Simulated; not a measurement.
**MgO: density, localisation and related maps**

```
Mg O
1.0
     2.84798   -1.64428    0.00045
     0.00000    3.28857    0.00000
    -0.00250    0.00000   15.67068
Mg O
6 6
Direct
  0.66667 0.33333 0.64792
  0.66667 0.33333 0.97920
  0.00000 0.00000 0.81357
  0.00000 0.00000 0.48171
  0.00000 0.00000 0.14735
  0.33333 0.66667 0.31356
  0.66667 0.33333 0.85189
  0.66667 0.33333 0.52056
  0.00000 0.00000 0.01873
  0.00000 0.00000 0.68625
  0.00000 0.00000 0.35309
  0.33333 0.66667 0.18621
```

Space group P3m1; a structure taken from a database or generated by program, which may or may not match a known phase; computed pressure about −4 GPa in this cell.

The calculation used DFT r2SCAN, scalar-relativistic, plane waves, PAW.

The density is the valence pseudo-density of a PAW calculation; it isn't the true density close to the nuclei.

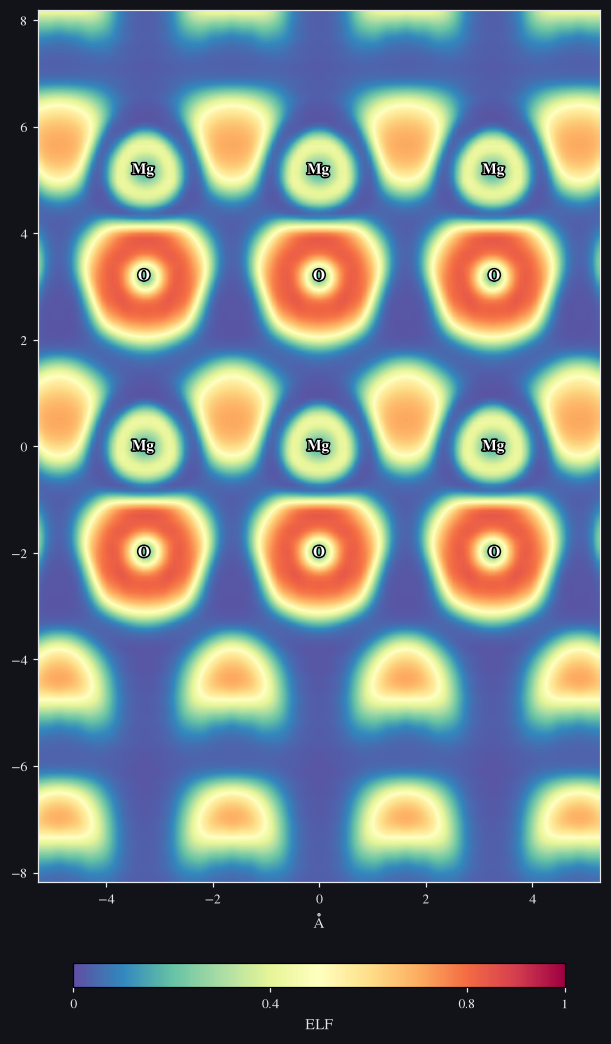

Figure 1. ELF on the (100) plane of the conventional cell.

Question: What do the fields say about this system?

Answer: The plane passes through Mg and O nuclei. Atoms just off the plane (Mg, 0.9 Å away and O, 0.9 Å away) can leave unmarked features too. Mg–O (2.00 Å): the ELF peaks at about 0.85 in the valence shell of O, 0.7 Å from its nucleus, and is about 0.35 at the midpoint: a closed-shell, largely ionic contact.

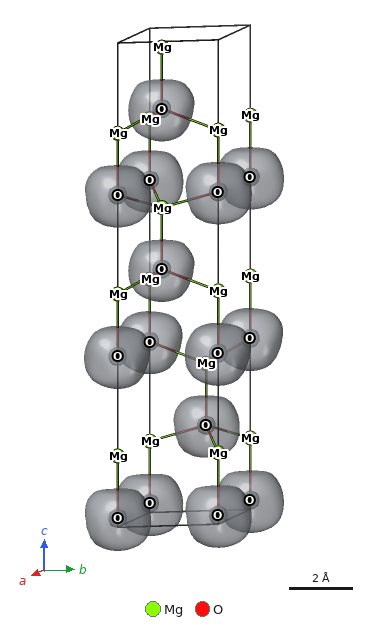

Figure 2. Isosurface of the electron localisation function at 0.6 (grey), seen slightly off an axis. Only the valence region is drawn (cores and ρ < 0.01 e/Å³ removed). Sticks mark near contacts.

Question: Describe the localisation domains.

Answer: At this value the surface marks out six regions wrapped around O (the valence shell of each), counted in one cell of 12 atoms. Any copies at cell faces, edges or corners count once.


Mg–O (1.99 Å): the ELF peaks at about 0.85 in the valence shell of O, 0.7 Å from its nucleus, and is about 0.35 at the midpoint: a closed-shell, largely ionic contact.

Question: Metal or insulator at this level of theory?

Answer: It is gapped, with a Kohn–Sham gap of 4.1 eV on the k-point mesh, an upper bound to the gap of this method.

The r2SCAN single point behind this (12 atoms in its input) needed 5.4 min on one thread of Arm Neoverse V2, with a peak memory of 1.2 GiB. Command: `dft run input.yaml --threads 1 --pin off --max-ram 2560MiB --backend cpu --events-out ev --progress --plain --runs-dir out`. The host was shared, so the time is rough. The program was a development build.
